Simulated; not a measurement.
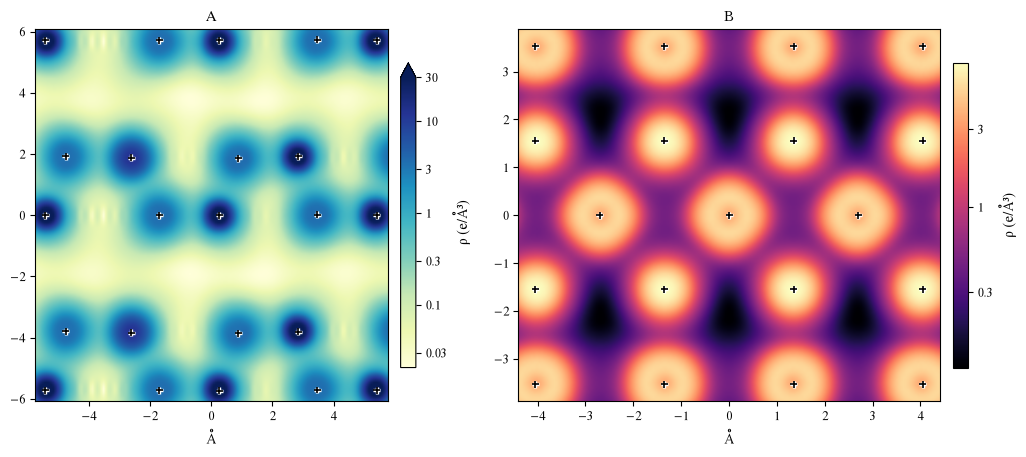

The valence charge density (pseudo) of 2 systems, each on a plane through atoms (crosses mark nuclei in the plane).

Level of theory: DFT PBE, scalar-relativistic, plane waves, PAW.

System 1: In₄Ga₁₁N₁₇ (cell charge +2, with a compensating background) (cell with a defect), the (110) plane of the calculation cell. 

```cif
data_structure
_symmetry_space_group_name_H-M 'P 1'
_symmetry_Int_Tables_number 1
_cell_length_a 6.6071
_cell_length_b 6.6071
_cell_length_c 10.8308
_cell_angle_alpha 90.000
_cell_angle_beta 90.000
_cell_angle_gamma 120.000
_cell_volume 409.46
loop_
_atom_site_label
_atom_site_type_symbol
_atom_site_fract_x
_atom_site_fract_y
_atom_site_fract_z
_atom_site_occupancy
In1 In 0.00642 0.99358 0.99409 1
In2 In 0.48716 0.99358 0.99409 1
In3 In 0.00642 0.51284 0.99409 1
In4 In 0.50000 0.50000 0.99148 1
N1 N 0.83333 0.16667 0.23674 1
Ga1 Ga 0.33626 0.17252 0.25985 1
Ga2 Ga 0.82748 0.66374 0.25985 1
Ga3 Ga 0.33626 0.66374 0.25985 1
Ga4 Ga 0.83333 0.16667 0.73537 1
Ga5 Ga 0.33471 0.16942 0.73585 1
Ga6 Ga 0.83058 0.66529 0.73585 1
Ga7 Ga 0.33471 0.66529 0.73585 1
Ga8 Ga 0.99917 0.00083 0.49866 1
Ga9 Ga 0.50166 0.00083 0.49866 1
Ga10 Ga 0.99917 0.49834 0.49866 1
Ga11 Ga 0.50000 0.50000 0.49999 1
N2 N 0.83333 0.16667 0.12803 1
N3 N 0.33510 0.17020 0.07882 1
N4 N 0.82980 0.66490 0.07882 1
N5 N 0.33510 0.66490 0.07882 1
N6 N 0.83333 0.16667 0.55486 1
N7 N 0.33308 0.16616 0.55581 1
N8 N 0.83384 0.66692 0.55581 1
N9 N 0.33308 0.66692 0.55581 1
N10 N 0.00952 0.99048 0.31735 1
N11 N 0.48097 0.99048 0.31735 1
N12 N 0.00952 0.51903 0.31735 1
N13 N 0.50000 0.50000 0.31671 1
N14 N 0.99860 0.00140 0.79648 1
N15 N 0.50279 0.00140 0.79648 1
N16 N 0.99860 0.49721 0.79648 1
N17 N 0.50000 0.50000 0.79331 1
```

System 2: WO₂, the (11̄0) plane of the conventional cell. Space group P4₂/mnm.

Which map belongs to which system?

Answer. Panel A is system 1, In₄Ga₁₁N₁₇: the plane holds In, Ga and N. Ga–N (1.95 Å): the density is about 0.75 e/Å³ at the midpoint. Panel B is system 2, WO₂: the plane holds W and O. W–O (1.98 Å): ρ at the midpoint is about 0.88 e/Å³.

Wall-clock times: PBE relaxation (32 atoms), 35 s on 4 threads of Intel Xeon 6975P-C (Granite Rapids); PBE cell relaxation (6 atoms), 89 s on one thread of Arm Neoverse V1. Launch command of the longer: `dft run input.yaml --threads 1 --pin off --max-ram 2560MiB --backend cpu --events-out ev --progress --plain --runs-dir out`. Each time covers all that its run computed. The hosts were shared with other jobs. The program was a development build.
